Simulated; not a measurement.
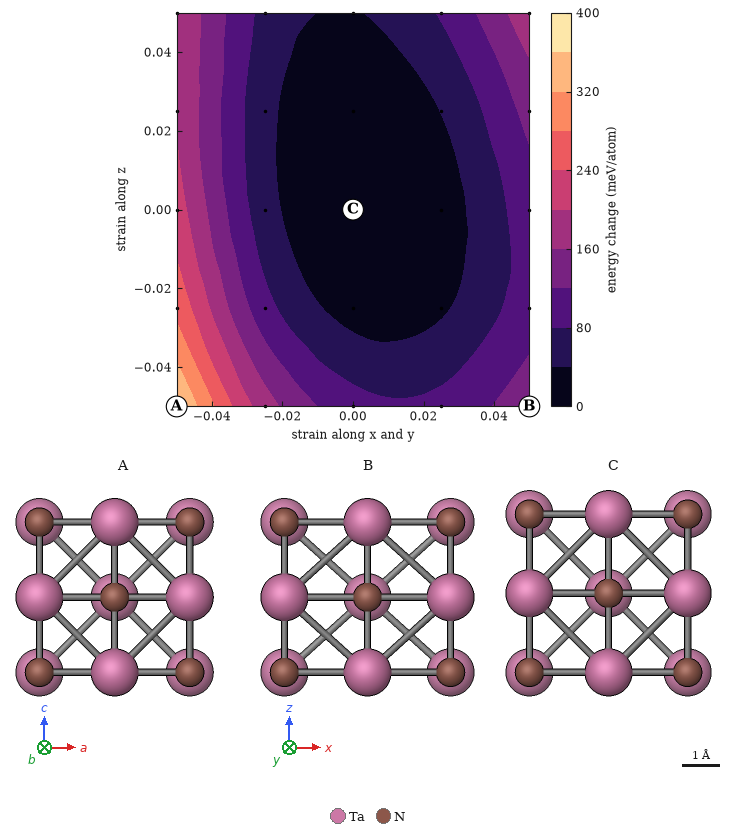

A crystal of TaN (Fm-3m): the cell is strained equally along x and y and separately along z, with the atoms kept at their fractional coordinates. x, y and z are the Cartesian axes of the input. The map is interpolated between the computed points (dots). The lettered frames are marked on it. The picture is a ball-and-stick view of the conventional cell (4 times the calculation's cell), seen along the b axis. Lengths and directions refer to the drawn axes.

Level of theory: DFT PBEsol, scalar-relativistic, plane waves, PAW. (plane-wave cutoff 420 eV; k-point mesh 18 × 18 × 18; occupations gaussian; smearing width 0.15 eV; no spin polarisation). Energies (free energies at the smearing named) are counted from the cell as listed in its source, which wasn't relaxed.

Question: What does the map show?

Answer: In pairs of (strain along x and y; strain along z): the lowest computed point lies at (0.000, 0.000) (0 meV/atom), the highest at (−0.050, −0.050) (366 meV/atom). The valley is tilted: raising the in-plane strain is made harder by raising the strain along z. Over the ranges scanned the energy rises more along the first axis, the in-plane strain. The pressure runs from −35.5 GPa at (0.050, 0.050) to 85.2 GPa at (−0.050, −0.050). The frames lie at A (−0.050, −0.050): 366 meV/atom, B (0.050, −0.050): 144 meV/atom, C (0.000, 0.000): 0 meV/atom.

The computed points:

Rows: strain along x and y; columns: strain along z; values in meV/atom.

```
        −0.050  −0.025  0.000  0.025  0.050
−0.050     366     269    218    198    198
−0.025     179      95     58     53     69
 0.000      97      26      0      8     38
 0.025      93      35     21     41     84
 0.050     144     102    102    133    187
```

Run times: 25 of the runs behind this (PBEsol single point; inputs of 2 atoms) took 3.1 to 24 s of wall time each (median 20 s), on one thread of Intel Xeon Platinum 8488C (Sapphire Rapids) or Intel Xeon at 2.5 GHz (Skylake/Cascade Lake). Launch command: `dft run input.yaml --threads 1 --pin off --max-ram 2560MiB --backend cpu --events-out ev --progress --plain --runs-dir out`. The hosts were shared, and the program was a development build.
